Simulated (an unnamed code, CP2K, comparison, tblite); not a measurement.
System: MoSe₂ (2H), space group P6_3/mmc (No. 194).

The given structure:
```yaml
crystal:
  lattice:
    - [3.28800, 0.00000, 0.00000]
    - [-1.64400, 2.84749, 0.00000]
    - [0.00000, 0.00000, 12.90000]
  atoms:
    - { symbol: Mo, position: [0.33333, 0.66667, 0.25000] }
    - { symbol: Mo, position: [0.66667, 0.33333, 0.75000] }
    - { symbol: Se, position: [0.33333, 0.66667, 0.62500] }
    - { symbol: Se, position: [0.66667, 0.33333, 0.12500] }
    - { symbol: Se, position: [0.33333, 0.66667, 0.87500] }
    - { symbol: Se, position: [0.66667, 0.33333, 0.37500] }
```

Method: density functional and related methods for the ideal system with static nuclei, beside a published experiment (unnamed code).

- method: PBE+D3(BJ)
- wave cutoff: 420 eV
- k mesh: 9x9x2

The measurement: Raman in diamond anvil cell, linear fit to 7 GPa; bulk crystal.

Where a cell is printed it is the start; the values come from the cell relaxed at the level named.

Predict the comparison of calculated and measured values of the phonon pressure coefficient. The cases: E1g no.1; A1g no.1; E2g no.2.

The mean deviation, computed less measured, is −0.113 cm⁻¹/GPa and the mean absolute deviation 0.231 cm⁻¹/GPa. The values, computed (measured): E1g no.1 1.441 (1.680); A1g no.1 2.623 (2.900); E2g no.2 1.477 (1.300).

```json
{"value": "E1g no.1", "computed phonon pressure coefficient (cm⁻¹/GPa)": "1.441", "measured": "1.680"}
{"value": "A1g no.1", "computed phonon pressure coefficient (cm⁻¹/GPa)": "2.623", "measured": "2.900"}
{"value": "E2g no.2", "computed phonon pressure coefficient (cm⁻¹/GPa)": "1.477", "measured": "1.300"}
```

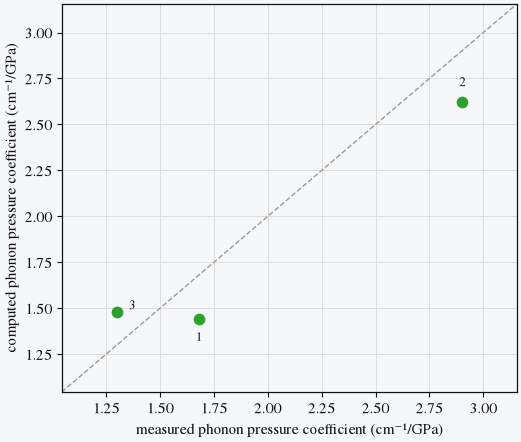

The dashed line marks perfect agreement. Points: 1 = E1g no.1; 2 = A1g no.1; 3 = E2g no.2.

Keep in mind: about the measurement of E1g no.1: weak line, forbidden in backscattering from the basal plane; same slope of the same mode; measured as a linear fit to 7 GPa.

Notes kept with the whole set of runs made for this paper; some concern runs or levels that aren't shown here:
- The r2SCAN cell is sensitive to the k mesh: c moves from 13.558 to 13.645 Å between the 6×6×2 mesh of the earlier, looser relaxation and the final 12×12×2 mesh; a still denser mesh was not tried.
- Warning in the output of r2SCAN+D3(BJ) tight on 9×9×2, r2SCAN+D3(BJ) elastic on 9×9×2, r2SCAN+D3(BJ) gamma on 9×9×2: Warning: the engine holds no damping parameters fitted to this dispersion correction and functional, so the run takes those fitted to r2scan beside the three-body term, which d3bj leaves out (hamiltonian.dispersion, under Limitations)
- Warning in the output of r2SCAN probe on 6×6×2, spin-polarised: WARN: the starting moments were not kept: the SCF closed with an absolute magnetisation of 1.6e-5 μB, where they sum to 2 μB in size (2 sites). That is at most 0.1 of that sum. Measured as dr2_m measures the in/out step, that magnetisation stands 2.5e-11 eV from none, at or under the dr2_threshold of 1.0e-7 eV: it is no larger t
- Warning in the output of PBE+D3(BJ) gamma on 9×9×2, PBE+D3(BJ) gamma-p5 on 9×9×4, r2SCAN+D3(BJ) gamma on 9×9×2, PBE+D3(BJ) disp on 9×9×2: WARN: field response: ε∞ stands inside a basis, on 12×12×6 points; the force constants stand on the 9×9×2 k-mesh, whose period is 12.63 times the interband length at k = (0.0000, 0.2222, 0.0000), direct gap 2.280 eV, under 14: take them and everything formed from them as unconverged, and compare with a denser kpoints.mp_grid
- Warning in the output of PBE+D3(BJ) disp on 9×9×2: Warning: phonons: the dynamical matrix that this run interpolates holds no multipole term above the dipole-dipole one, and a site of this crystal is no centre of inversion, so its interpolated transverse optical and acoustic branches and sound speeds can stay off near Gamma, and the density of states and the thermodynamics with 
- Warning in the output of PBE+D3(BJ), cutoff lowered to 240 eV probe on 6×6×2, PBE+D3(BJ), cutoff lowered to 240 eV prerelax on 9×9×2, PBE+D3(BJ), cutoff lowered to 240 eV relax on 9×9×2: Warning: basis.ecutwfc = 240 eV is below the records' recommended 420 eV, and the density's cutoff is lower with it unless basis.ecutrho_ratio is high enough to keep the records' density cutoff: compare with a run at a higher cutoff
- The runs used are flagged as follows: the dispersion damping is borrowed from a related functional (r2SCAN+D3(BJ) tight on 9×9×2, r2SCAN+D3(BJ) elastic on 9×9×2, r2SCAN+D3(BJ) gamma on 9×9×2); a starting moment vanished or turned (r2SCAN probe on 6×6×2, spin-polarised); no check was made for a lower electronic state (r2SCAN probe on 6×6×2, spin-polarised); the k mesh is coarse for the response to a field (PBE+D3(BJ) gamma on 9×9×2, PBE+D3(BJ) gamma-p5 on 9×9×4, r2SCAN+D3(BJ) gamma on 9×9×2, PBE+D3(BJ) disp on 9×9×2); the phonon interpolation lacks the quadrupole term, which matters near the zone centre in piezoelectrics (PBE+D3(BJ) disp on 9×9×2); the cutoff lies below the one recommended for the datasets (PBE+D3(BJ), cutoff lowered to 240 eV probe on 6×6×2, PBE+D3(BJ), cutoff lowered to 240 eV prerelax on 9×9×2, PBE+D3(BJ), cutoff lowered to 240 eV relax on 9×9×2).
- Left out of the tables, 3 results of cheap methods: PM7 semi-empirical [MOPAC] bulk modulus (its energy-volume points fit no smooth curve near the reference volume); PBE, minimal Gaussian basis [CP2K] bulk modulus (its energy-volume points fit no smooth curve near the reference volume); PBE, minimal Gaussian basis [CP2K] bulk modulus (its energy-volume points fit no smooth curve near the reference volume).
- Levels with a program named in square brackets are cheap methods (force fields, semi-empirical and tight-binding models, small bases), run as shipped; force fields were fitted by their makers to measured properties of such substances, so their agreement is no prediction.
- The PBE+D3(BJ) energy-volume fit is poor and is not used.
- The PBE+D3(BJ), coarse k mesh energy-volume fit is poor and is not used.
- The PBEsol energy-volume fit is poor and is not used.
- The r2SCAN energy-volume fit is poor and is not used.
- The r2SCAN+D3(BJ) energy-volume fit is poor and is not used.
- The levels marked 'coarse k mesh' or 'cutoff lowered' are unconverged on purpose, to show what the saving costs.
- A check of the database entry that serves as start cell says: ideal inner coordinates, not refined. It is no reference to that extent; relaxed levels don't depend on it.
- In the response runs with D3(BJ) the weights of each atom's dispersion references are held at those of the relaxed crystal, so the change of the C6 coefficients with coordination enters the force constants only in part.
- Finished on this crystal but giving none of the quantities compared: G0W0 on PBE, dielectric-dependent PBE0.
- A G0W0 on PBE run 'gw' ended as timeout; a repeat with other settings finished and is the one used.
- A PBE+D3(BJ), cutoff lowered to 240 eV run 'relax cell and atoms' ended as not converged; a repeat with other settings finished and is the one used.

Cost: 47 of the runs behind this took 0.64 s to 7.4 min of wall time each (median 10 s), on 1 to 4 threads of various AMD EPYC, Arm Neoverse and Intel Xeon processors. For example: PBEsol single point in the unnamed code (6 atoms), 0.64 s on 4 threads; PBEsol cell relaxation in the unnamed code (2 runs, 6 atoms), 1.9 to 4.5 s each on 4 threads; r2SCAN single point in the unnamed code (6 atoms), 24 s on 2 threads; LDA cell relaxation in the unnamed code (6 atoms), 63 s on 2 threads; PBE+D3(BJ) phonon run in the unnamed code (4 runs), 1.9 to 3.7 min each on 1 to 4 threads; r2SCAN+D3(BJ) phonon run in the unnamed code, 7.4 min on 4 threads. The times give a sense of scale, and aren't a controlled comparison. The hosts were shared, so the times are rough. The unnamed code was a development build.
